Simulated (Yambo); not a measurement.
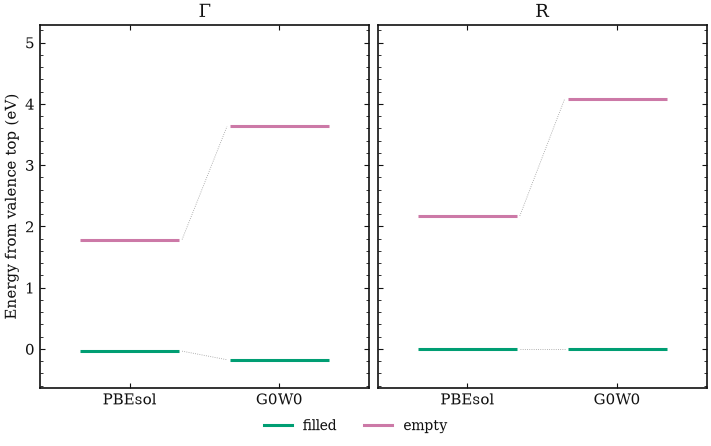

Levels at Γ and R in PBEsol and in G0W0, each set counted from its own valence top. Only the states that were corrected are drawn, so degenerate partners can be missing. In reduced coordinates of the cell that was run, R is (0, −0.5, −0.5).

System: Br, space group Cmce (No. 64), 4 atoms in the primitive cell; a = 4.09 Å, b = 4.09 Å, c = 8.70 Å, α = 90.00°, β = 90.00°, γ = 69.26°. Starting point: PBEsol, PseudoDojo 0.4.1 SR PBEsol standard, no spin polarisation, no spin-orbit coupling, 4×4×2 k mesh, 626 eV cutoff, fixed occupations (Yambo 5.3.0). Many-body step: G0W0 with frequency dependence of W plasmon pole, bands in the response 134, bands in the self-energy 134, cutoff of the response matrix 8 Ry and cutoff of exchange and Vxc 46 Ry.

By how much does the gap open?

Answer. Over the k points that were corrected, the smallest gap goes from 1.79 eV in PBEsol (R to Γ) to 3.63 eV in G0W0 (R to Γ), a change of +1.84 eV (+103 %).

What are the quasiparticle weights at the band edges?

Answer. The quasiparticle weight (renormalisation factor) lies between 0.79 and 0.79 for the top filled and first empty levels.

Is the correction a rigid shift of the empty levels?

Answer. Counted from the valence top, the lowest empty level moves by +1.84 eV at Γ and +1.91 eV at R: a spread of 0.07 eV on a mean of 1.88 eV, so one scissor shift describes this level well. Only one empty level a point was corrected, so a higher one could drop under them. The top filled level also moves against the valence top, by −0.14 eV at Γ.

```csv
k point,PBEsol direct gap (eV),G0W0 direct gap (eV)
Γ,1.82,3.81
R,2.17,4.08
```

Spin-orbit coupling is left out, which matters for Br. The k mesh is thin for GW. Bands, cutoffs and mesh are finite, so these values aren't at the basis limit.

Timing: a run of the Yambo calculation behind this (4 atoms in its input) needed 5.9 min of wall time on one thread of Intel Xeon 6975P-C (Granite Rapids). The host was shared, so the time is rough. The ground-state run before it isn't counted.
